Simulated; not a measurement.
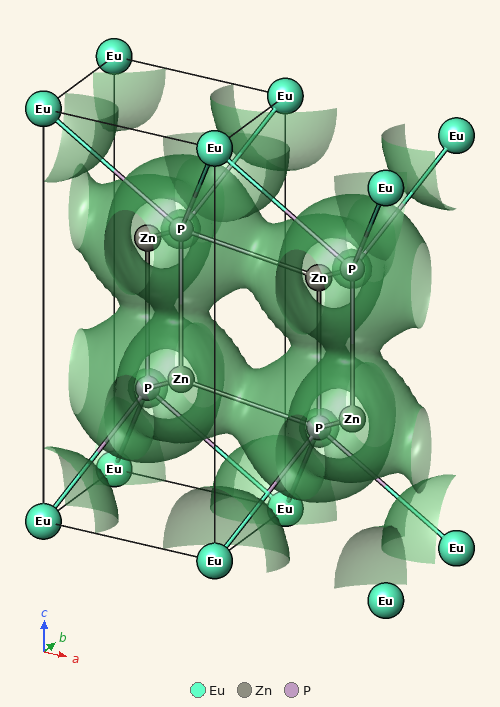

*EuZn2P2. Isosurface of the valence pseudo-density at 0.3 e/Å³ (green), seen slightly off an axis. Sticks mark near contacts.*

Space group P-3m1; a cell that goes back to a database of computed crystals (as listed there, or changed since), not necessarily the ambient phase; not relaxed (largest force 0.5 eV/Å); computed pressure about 11 GPa in this cell; no Hubbard U on the f states and no spin–orbit coupling; spin-polarised.

Theory: Kohn-Sham DFT of a periodic cell, BLYP, built-in PAW.

In a PAW calculation such maps are meaningful between the atoms, not at the nuclei.

Input

```
crystal:
  lattice:
    - [3.9812222241, 0.0, 0.0]
    - [-1.9906111121, 3.4478395842, 0.0]
    - [0.0, 0.0, 6.7696522095]
  atoms:
    - { symbol: Eu, position: [0.0, 0.0, 0.0], spin: 7.0 }
    - { symbol: Zn, position: [0.3333333333, 0.6666666667, 0.63405857] }
    - { symbol: Zn, position: [0.6666666667, 0.3333333333, 0.36594143] }
    - { symbol: P, position: [0.3333333333, 0.6666666667, 0.27023382] }
    - { symbol: P, position: [0.6666666667, 0.3333333333, 0.72976618] }
hamiltonian:
  xc: blyp
  pseudopotentials: { kind: paw }
magnetization:
  spin_polarized: true
kpoints:
  mp_grid: { grid: [8, 8, 4] }
scf:
  occupations: { method: fermi_dirac, width: 0.05 }
output:
  forces: true
  stress: true
  eigenvalues: true
  write_density: true
  write_potential: true
  elf: true
  volumetric_format: npy
```

Run with:

```sh
dft run input.yaml --threads 2 --pin off --max-ram 5120MiB --backend cpu --events-out ev --progress --plain --runs-dir out
```

Below, planes, directions and counts refer to the conventional cell (a = 3.98 Å, b = 3.98 Å, c = 6.77 Å, α = 90.00°, β = 90.00°, γ = 120.00°).

What does this surface tell about the bonding?

Answer. At this value the density is joined into sheets; it holds about 85 % of the electrons treated as valence (semicore included). It bridges the shortest Zn–P (2.39 Å) and Zn–P (2.46 Å) contacts, where the density stays above the isovalue. It is pinched off along the shortest Eu–P (2.94 Å) contacts. On the grid the lowest density along these lines, outside the cores, is 0.44 e/Å³ (Zn–P, 2.39 Å), 0.22 e/Å³ (Eu–P, 2.94 Å) and 0.35 e/Å³ (Zn–P, 2.46 Å).

Does the calculation give a band gap?

Answer. It is metallic or semimetallic at this level of theory: no gap opens.

The BLYP single point behind this (5 atoms in its input) took 16 s (wall time) on 2 threads of Arm Neoverse V1, with a peak memory of 0.54 GiB. The host was shared, and the program was a development build.
